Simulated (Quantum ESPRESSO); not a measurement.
**ZrO₂: relaxation of cell and atoms (part 1 of 2)**

- system: ZrO₂ (P2₁/c, 12 atoms in the cell)
- method: Kohn-Sham DFT of a periodic cell, revPBE with D3(BJ), PseudoDojo 0.4.1 SR PBE standard, no spin polarisation (Quantum ESPRESSO 7.5)

The structure derives from an entry of the Crystallography Open Database.

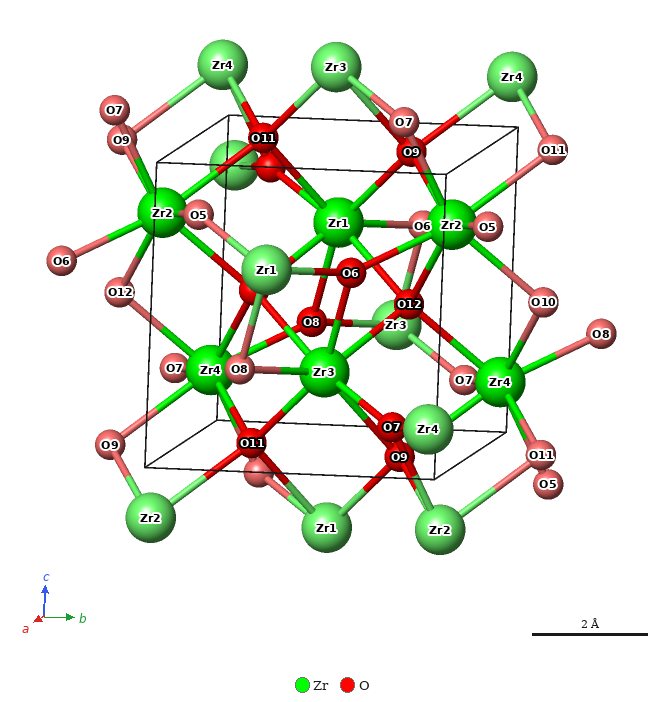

The structure as given in the input (ball-and-stick view of the cell of the calculation, seen slightly off an axis; neighbours outside the cell are drawn fainter; atoms are numbered from 1 in the order of the input). An atom can appear more than once, as a periodic image. Near neighbours in the periodic cell (some may lie outside the picture): Zr has 7 O at 2.05 to 2.27 Å; O has 3 Zr at 2.05 to 2.16 Å; O has 4 Zr at 2.15 to 2.27 Å.

Input file:
```
&CONTROL
  calculation = 'vc-relax'
  prefix = 'pwscf'
  outdir = './tmp'
  pseudo_dir = './pseudo'
  tprnfor = .true.
  tstress = .true.
  disk_io = 'low'
  nstep = 40
  forc_conv_thr = 0.0004
  etot_conv_thr = 1d-05
/
&SYSTEM
  ibrav = 0
  nat = 12
  ntyp = 2
  ecutwfc = 84
  nbnd = 62
  input_dft = 'revpbe'
  occupations = 'smearing'
  smearing = 'fd'
  degauss = 0.00367493
  vdw_corr = 'grimme-d3'
  dftd3_version = 4
/
&ELECTRONS
  conv_thr = 2.4d-09
  electron_maxstep = 120
  mixing_beta = 0.5
/
&IONS
  ion_dynamics = 'bfgs'
/
&CELL
  cell_dynamics = 'bfgs'
  press = 0
  press_conv_thr = 0.3
/
ATOMIC_SPECIES
Zr    91.2240 Zr.upf
O     15.9990 O.upf
CELL_PARAMETERS angstrom
   5.1487000000    0.0000000000    0.0000000000
   0.0000000000    5.2023000000    0.0000000000
  -0.8477618041    0.0000000000    5.2551587544
ATOMIC_POSITIONS angstrom
Zr     0.8210078209    2.3946186900    3.7259075569
Zr     3.0560494730    4.9957686900    4.1568305747
Zr     3.4799303750    2.8076813100    1.5292511975
Zr     1.2448887229    0.2065313100    1.0983281797
O     -0.3601410348    0.8765875500    4.4474408538
O      4.2371983287    3.4777375500    3.4352972778
O      4.6610792307    4.3257124500    0.8077179006
O      0.0637398672    1.7245624500    1.8198614766
O      1.4816379414    3.8710314300    5.1458514523
O      2.3954193524    1.2698814300    2.7368866793
O      2.8193002545    1.3312685700    0.1093073021
O      1.9055188435    3.9324185700    2.5182720751
K_POINTS automatic
3 3 3 0 0 0
```

Run as:
```bash
OMP_NUM_THREADS=1 pw.x -in pw.in > pw.out
```

Log:
```
This program is part of the open-source Quantum ESPRESSO suite
     for quantum simulation of materials; please cite
         "P. Giannozzi et al., J. Phys.:Condens. Matter 21 395502 (2009);
         "P. Giannozzi et al., J. Phys.:Condens. Matter 29 465901 (2017);
         "P. Giannozzi et al., J. Chem. Phys. 152 154105 (2020);
          URL
     in publications or presentations arising from this work. More details at

     IMPORTANT: XC functional enforced from input :
     Exchange-correlation= REVPBE
                           (   1   4   4   4   0   0   0)
     Any further DFT definition will be discarded
     Please, verify this is what you really want

     Message from routine setup:
     using ibrav=0 with symmetry is DISCOURAGED, use correct ibrav instead

     G-vector sticks info
     --------------------
     sticks:   dense  smooth     PW     G-vecs:    dense   smooth      PW
     Sum        2557    2557    689                98819    98819   14015

     Using Slab Decomposition

     bravais-lattice index     =            0
     lattice parameter (alat)  =       9.7296  a.u.
     unit-cell volume          =     949.8946 (a.u.)^3
     number of atoms/cell      =           12
     number of atomic types    =            2
     number of electrons       =        96.00
     number of Kohn-Sham states=           62
     kinetic-energy cutoff     =      84.0000  Ry
     charge density cutoff     =     336.0000  Ry
     scf convergence threshold =      2.4E-09
     mixing beta               =       0.5000
     number of iterations used =            8  plain     mixing
     energy convergence thresh.=      1.0E-05
     force convergence thresh. =      4.0E-04
     press convergence thresh. =      3.0E-01
     Exchange-correlation= REVPBE
                           (   1   4   4   4   0   0   0)
     nstep                     =           40

     celldm(1)=   9.729633  celldm(2)=   0.000000  celldm(3)=   0.000000
     celldm(4)=   0.000000  celldm(5)=   0.000000  celldm(6)=   0.000000

     crystal axes: (cart. coord. in units of alat)
               a(1) = (   1.000000   0.000000   0.000000 )
               a(2) = (   0.000000   1.010410   0.000000 )
               a(3) = (  -0.164656   0.000000   1.020677 )

     reciprocal axes: (cart. coord. in units 2 pi/alat)
               b(1) = (  1.000000 -0.000000  0.161320 )
               b(2) = (  0.000000  0.989697 -0.000000 )
               b(3) = (  0.000000  0.000000  0.979742 )

     PseudoPot. # 1 for Zr read from file:
     Zr.upf
     Pseudo is Norm-conserving + core correction, Zval = 12.0
     Generated using ONCVPSP code by D. R. Hamann
     Using radial grid of 1622 points,  6 beta functions with:
                l(1) =   0
                l(2) =   0
                l(3) =   1
                l(4) =   1
                l(5) =   2
                l(6) =   2

     PseudoPot. # 2 for O  read from file:
     O.upf
     Pseudo is Norm-conserving + core correction, Zval =  6.0
     Generated using ONCVPSP code by D. R. Hamann
     Using radial grid of  936 points,  5 beta functions with:
                l(1) =   0
                l(2) =   0
                l(3) =   1
                l(4) =   1
                l(5) =   2

     atomic species   valence    mass     pseudopotential
     Zr               12.00    91.22400     Zr( 1.00)
     O                 6.00    15.99900     O ( 1.00)

      4 Sym. Ops., with inversion, found ( 2 have fractional translation)

   Cartesian axes

     site n.     atom                  positions (alat units)
         1        Zr     tau(   1) = (   0.1594592   0.4650919   0.7236599  )
         2        Zr     tau(   2) = (   0.5935575   0.9702971   0.8073554  )
         3        Zr     tau(   3) = (   0.6758852   0.5453185   0.2970170  )
         4        Zr     tau(   4) = (   0.2417870   0.0401133   0.2133215  )
         5        O      tau(   5) = (  -0.0699480   0.1702542   0.8637988  )
         6        O      tau(   6) = (   0.8229647   0.6754593   0.6672164  )
         7        O      tau(   7) = (   0.9052924   0.8401562   0.1568780  )
         8        O      tau(   8) = (   0.0123798   0.3349510   0.3534604  )
         9        O      tau(   9) = (   0.2877693   0.7518464   0.9994467  )
        10        O      tau(  10) = (   0.4652474   0.2466412   0.5315685  )
        11        O      tau(  11) = (   0.5475752   0.2585640   0.0212301  )
        12        O      tau(  12) = (   0.3700971   0.7637692   0.4891083  )

     --------------------------------------------
     DFT-D3 Dispersion Correction (3-body terms):
     --------------------------------------------
       Reference C6 values for interpolation:

         atom   Coordination number   C6
         O          0.000            31.01
         O          0.993            25.63
         O          1.989            20.74
         Zr         0.000          3645.44
         Zr         1.935          1137.36
         Zr         3.911           917.38

       Values used:

         atom   Coordination number  R0_AB[au]  C6      C8
         Zr        13.441            3.836    917.38 152111.45
         Zr        13.441            3.836    917.38 152111.45
         Zr        13.441            3.836    917.38 152111.45
         Zr        13.441            3.836    917.38 152111.45
         O          3.066            2.345     20.74    418.58
         O          3.066            2.345     20.74    418.58
         O          3.066            2.345     20.74    418.58
         O          3.066            2.345     20.74    418.58
         O          3.941            2.345     20.74    418.58
         O          3.941            2.345     20.74    418.58
         O          3.941            2.345     20.74    418.58
         O          3.941            2.345     20.74    418.58

         Molecular C6 ( Ry / a.u.^6 ) =     23991.36

     number of k points=    10  Fermi-Dirac smearing, width (Ry)=  0.0037
                       cart. coord. in units 2pi/alat
        k(    1) = (   0.0000000   0.0000000   0.0000000), wk =   0.0740741
        k(    2) = (   0.0000000   0.0000000   0.3265807), wk =   0.1481481
        k(    3) = (   0.0000000   0.3298990   0.0000000), wk =   0.1481481
        k(    4) = (   0.0000000   0.3298990   0.3265807), wk =   0.2962963
        k(    5) = (   0.3333333   0.0000000   0.0537733), wk =   0.1481481
        k(    6) = (   0.3333333   0.0000000   0.3803540), wk =   0.1481481
        k(    7) = (   0.3333333   0.0000000  -0.2728074), wk =   0.1481481
        k(    8) = (   0.3333333   0.3298990   0.0537733), wk =   0.2962963
        k(    9) = (   0.3333333   0.3298990   0.3803540), wk =   0.2962963
        k(   10) = (   0.3333333   0.3298990  -0.2728074), wk =   0.2962963

     Dense  grid:    98819 G-vectors     FFT dimensions: (  60,  60,  60)

     Initial potential from superposition of free atoms

     starting charge      95.9905, renormalised to      96.0000
     Starting wfcs are   72 randomized atomic wfcs

     Self-consistent Calculation

     iteration #  1     ecut=    84.00 Ry     beta= 0.50
     Davidson diagonalization with overlap
     ethr =  1.00E-02,  avg # of iterations =  2.0

     total energy              =    -670.30386804 Ry
     estimated scf accuracy    <       4.59397545 Ry

     iteration #  2     ecut=    84.00 Ry     beta= 0.50
     Davidson diagonalization with overlap
     ethr =  4.79E-03,  avg # of iterations =  3.1

     total energy              =    -671.62021505 Ry
     estimated scf accuracy    <       1.72910120 Ry

     iteration #  3     ecut=    84.00 Ry     beta= 0.50
     Davidson diagonalization with overlap
     ethr =  1.80E-03,  avg # of iterations =  2.0

     total energy              =    -671.95196134 Ry
     estimated scf accuracy    <       0.03936996 Ry

     iteration #  4     ecut=    84.00 Ry     beta= 0.50
     Davidson diagonalization with overlap
     ethr =  4.10E-05,  avg # of iterations =  8.1

     total energy              =    -671.96332287 Ry
     estimated scf accuracy    <       0.01647745 Ry

     iteration #  5     ecut=    84.00 Ry     beta= 0.50
     Davidson diagonalization with overlap
     ethr =  1.72E-05,  avg # of iterations =  3.4

     total energy              =    -671.96571217 Ry
     estimated scf accuracy    <       0.00096486 Ry

     iteration #  6     ecut=    84.00 Ry     beta= 0.50
     Davidson diagonalization with overlap
     ethr =  1.01E-06,  avg # of iterations =  6.8

     total energy              =    -671.96595965 Ry
     estimated scf accuracy    <       0.00012175 Ry

     iteration #  7     ecut=    84.00 Ry     beta= 0.50
     Davidson diagonalization with overlap
     ethr =  1.27E-07,  avg # of iterations =  3.6

     total energy              =    -671.96600046 Ry
     estimated scf accuracy    <       0.00006950 Ry

     iteration #  8     ecut=    84.00 Ry     beta= 0.50
     Davidson diagonalization with overlap
     ethr =  7.24E-08,  avg # of iterations =  2.0

     total energy              =    -671.96600668 Ry
     estimated scf accuracy    <       0.00000531 Ry

     iteration #  9     ecut=    84.00 Ry     beta= 0.50
     Davidson diagonalization with overlap
     ethr =  5.53E-09,  avg # of iterations =  4.0

     total energy              =    -671.96600896 Ry
     estimated scf accuracy    <       0.00000224 Ry

     iteration # 10     ecut=    84.00 Ry     beta= 0.50
     Davidson diagonalization with overlap
     ethr =  2.33E-09,  avg # of iterations =  2.0

     total energy              =    -671.96600921 Ry
     estimated scf accuracy    <       0.00000013 Ry

[... 160 further cycles ...]
     iteration #  4     ecut=    84.00 Ry     beta= 0.50
     Davidson diagonalization with overlap
     ethr =  3.86E-05,  avg # of iterations =  6.6

     total energy              =    -671.96460256 Ry
     estimated scf accuracy    <       0.01573777 Ry

     iteration #  5     ecut=    84.00 Ry     beta= 0.50
     Davidson diagonalization with overlap
     ethr =  1.64E-05,  avg # of iterations =  4.9

     total energy              =    -671.96701412 Ry
     estimated scf accuracy    <       0.00066954 Ry

     iteration #  6     ecut=    84.00 Ry     beta= 0.50
     Davidson diagonalization with overlap
     ethr =  6.97E-07,  avg # of iterations =  7.6

     total energy              =    -671.96719954 Ry
     estimated scf accuracy    <       0.00011938 Ry

     iteration #  7     ecut=    84.00 Ry     beta= 0.50
     Davidson diagonalization with overlap
     ethr =  1.24E-07,  avg # of iterations =  3.6

     total energy              =    -671.96723877 Ry
     estimated scf accuracy    <       0.00007682 Ry

     iteration #  8     ecut=    84.00 Ry     beta= 0.50
     Davidson diagonalization with overlap
     ethr =  8.00E-08,  avg # of iterations =  2.0

     total energy              =    -671.96724659 Ry
     estimated scf accuracy    <       0.00000469 Ry

     iteration #  9     ecut=    84.00 Ry     beta= 0.50
     Davidson diagonalization with overlap
     ethr =  4.89E-09,  avg # of iterations =  4.0

     total energy              =    -671.96724878 Ry
     estimated scf accuracy    <       0.00000218 Ry

     iteration # 10     ecut=    84.00 Ry     beta= 0.50
     Davidson diagonalization with overlap
     ethr =  2.27E-09,  avg # of iterations =  2.0

     total energy              =    -671.96724899 Ry
     estimated scf accuracy    <       0.00000018 Ry

     iteration # 11     ecut=    84.00 Ry     beta= 0.50
     Davidson diagonalization with overlap
     ethr =  1.83E-10,  avg # of iterations =  4.0

     total energy              =    -671.96724905 Ry
     estimated scf accuracy    <          3.1E-09 Ry
```

Time and hardware: the revPBE+D3(BJ) cell relaxation behind this (12 atoms in its input) took 30 min of wall time on one thread of Intel Xeon Platinum 8581C (Emerald Rapids). The host was shared with other jobs, which can slow a run.
